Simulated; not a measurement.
NdSb

The calculation's input:

```
crystal:
  lattice:
    - [3.6472287952, 0.0, 0.0]
    - [0.0, 3.6472287952, 0.0]
    - [0.0, 0.0, 2.9927208427]
  atoms:
    - { symbol: Nd, position: [0.0, 0.0, 0.0] }
    - { symbol: Sb, position: [0.5, 0.5, 0.5] }
kpoints:
  mp_grid: { grid: [8, 8, 9] }
scf:
  occupations: { method: fermi_dirac, width: 0.05 }
hamiltonian:
  xc: pbe
  pseudopotentials: { kind: paw }
output:
  forces: true
  stress: true
  eigenvalues: true
  write_density: true
  write_potential: true
  elf: true
  volumetric_format: npy
```

Run with:

```sh
dft run input.yaml --threads 1 --pin off --max-ram 3072MiB --backend cpu --events-out ev --progress --plain --runs-dir out
```

Below, planes, directions and counts refer to the conventional cell (a = 3.65 Å, b = 3.65 Å, c = 2.99 Å, α = 90.00°, β = 90.00°, γ = 90.00°).

Space group P4/mmm; computed pressure about 33 GPa in this cell; computed without spin polarisation; no Hubbard U on the f states and no spin–orbit coupling.

Method: DFT, PBE, PAW with the program's default frozen-core files, scalar-relativistic.

> Predict the valence pseudo-density and electron localisation function between the atoms.

Nd–Sb (2.98 Å): the density is about 0.27 e/Å³ at the midpoint; the ELF is about 0.25 at the midpoint: no shared electron pair shows on this line.
Sb–Sb (2.99 Å): the density is about 0.3 e/Å³ at the midpoint; the ELF is about 0.45 at the midpoint.

> Does the calculation give a band gap?

It has no gap at the Fermi level in this calculation.

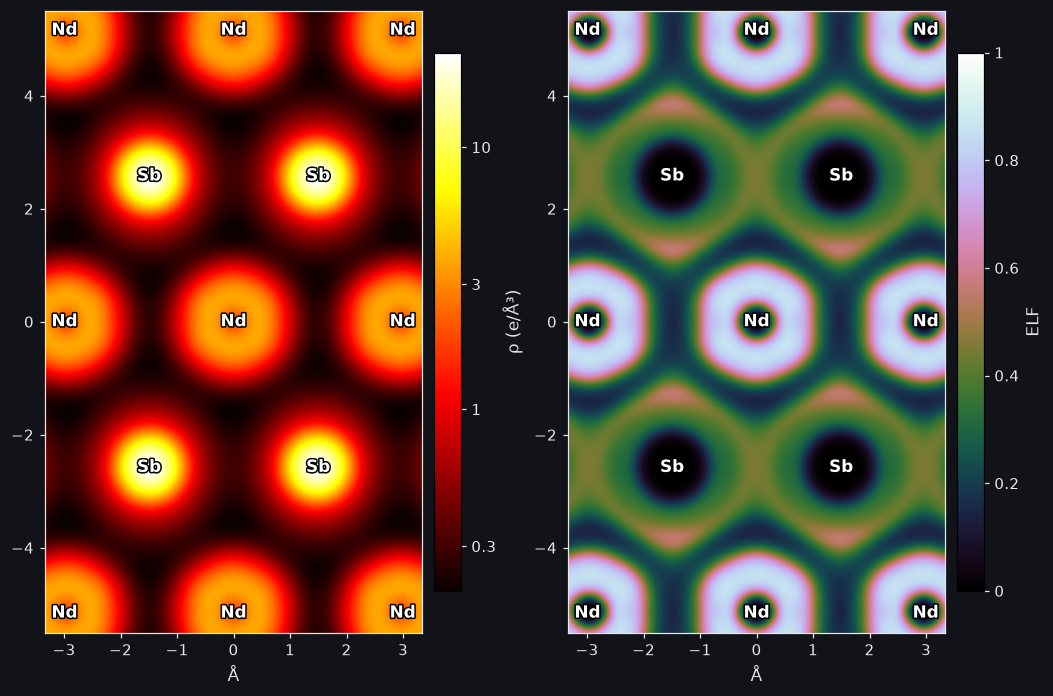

Computed valence pseudo-density and electron localisation function on the (110) plane of the conventional cell, in this order. 

In a PAW calculation such maps are meaningful between the atoms, not at the nuclei.

Cost: the run behind this (2 atoms in its input) took 5.3 s on one thread of Arm Neoverse V2, with a peak memory of 0.36 GiB. The host was shared with other jobs. The program was a development build.
